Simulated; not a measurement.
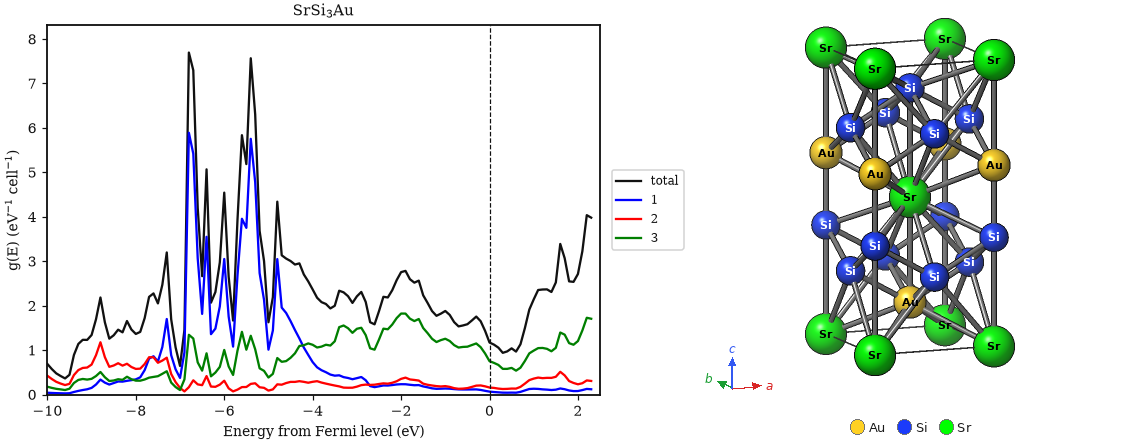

Density of states, beside the structure. Energies are counted from the Fermi level. The partial curves are projected on Löwdin-orthogonalised atomic shells.

Calculation on SrSi3Au, space group I4mm (No. 107), 5 atoms in the cell, SrSi3Au type.

DFT PBE, spin-orbit coupling, plane waves, PAW, 10×10×10 k mesh, 420 eV cutoff.

### The numbered curves are projections. Which is which? The candidates: Au 5d, Si 3p, Si 3s.

1 is Au 5d; 2 is Si 3s; 3 is Si 3p.

### Metal or insulator, and how many states lie at the Fermi level?

It is a metal. The density of states at the Fermi level is about 1.3 per eV and cell (mean within 0.25 eV), or 0.26 per atom.

Cost: the PBE single point with spin-orbit coupling behind this (5 atoms in its input) took 52 s on 4 threads of Arm Neoverse V2, with a peak memory of 1.3 GiB. The host was shared, so the time is rough. The program was a development build.
